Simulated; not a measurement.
The structure in question:

```yaml
crystal:
  lattice:
    - [7.83520, 0.00000, 0.00000]
    - [0.00000, 7.83520, 0.00000]
    - [0.00000, 0.00000, 21.54032]
  atoms:
    - { symbol: In, position: [0.25000, 0.25000, 0.37108] }
    - { symbol: In, position: [0.25000, 0.75000, 0.37108] }
    - { symbol: In, position: [0.75000, 0.25000, 0.37108] }
    - { symbol: In, position: [0.75000, 0.75000, 0.37108] }
    - { symbol: P, position: [0.50000, 0.50000, 0.37108] }
    - { symbol: P, position: [0.50000, 0.00000, 0.37108] }
    - { symbol: P, position: [0.00000, 0.50000, 0.37108] }
    - { symbol: P, position: [0.00000, 0.00000, 0.37108] }
    - { symbol: In, position: [0.50000, 0.50000, 0.49974] }
    - { symbol: In, position: [0.50000, 0.00000, 0.49974] }
    - { symbol: In, position: [0.00000, 0.50000, 0.49974] }
    - { symbol: In, position: [0.00000, 0.00000, 0.49974] }
    - { symbol: P, position: [0.75000, 0.75000, 0.49799] }
    - { symbol: P, position: [0.75000, 0.25000, 0.49799] }
    - { symbol: P, position: [0.25000, 0.75000, 0.49799] }
    - { symbol: P, position: [0.25000, 0.25000, 0.49799] }
    - { symbol: In, position: [0.75000, 0.75000, 0.62377] }
    - { symbol: In, position: [0.75000, 0.25000, 0.62377] }
    - { symbol: In, position: [0.25000, 0.75000, 0.62377] }
    - { symbol: In, position: [0.25000, 0.25000, 0.62377] }
    - { symbol: P, position: [0.00000, 0.00000, 0.62892] }
    - { symbol: P, position: [0.00000, 0.50000, 0.62892] }
    - { symbol: P, position: [0.50000, 0.00000, 0.62892] }
    - { symbol: P, position: [0.50000, 0.50000, 0.62892] }
```

### Work out the structure from the coordinates.

The formula is InP. With Z = 12, the cell contains 12 In, 12 P. In takes three kinds of site: four a cell with five P in a square pyramidal arrangement at 2.73 to 2.77 Å; four a cell with six P in an octahedral arrangement at 2.77 to 2.78 Å; four a cell with five P in a square pyramidal arrangement at 2.71 to 2.77 Å. P takes three kinds of site: four a cell with five In in a square pyramidal arrangement at 2.77 Å; four a cell with six In in an octahedral arrangement at 2.71 to 2.77 Å; four a cell with five In in a square pyramidal arrangement at 2.77 to 2.78 Å. The contacts within bonding distance build InP layers parallel to (001).

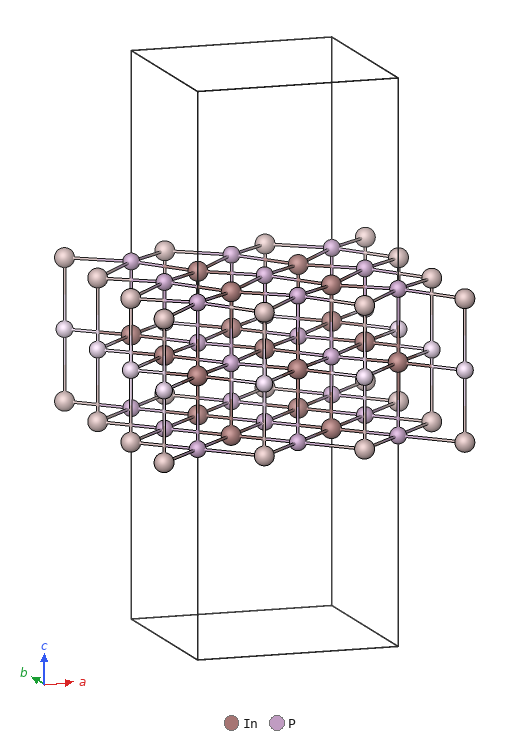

Structure drawing (ball-and-stick), viewed slightly off an axis. The parallelepiped is the simulation cell. Neighbours across the faces are drawn wherever a bond reaches them, in fainter colours. Colours: indium brown, phosphorus pink.

Its origin is a structure based on an entry of the Crystallography Open Database, from which, or from its relaxed cell, a slab was cut. The atoms were relaxed in a fixed cell with DFT PBE, scalar-relativistic, plane waves, PAW, but for eight held in place.

Timing: a run of the PBE relaxation behind this (24 atoms in its input) took 24 s of wall time on 4 threads of AMD EPYC 9R45 (Zen 5), with a peak memory of 2.4 GiB. Command: `dft run input.yaml --threads 4 --pin off --max-ram 10240MiB --backend cpu --events-out ev --progress --plain --runs-dir out`. The host was shared, and the program was a development build.
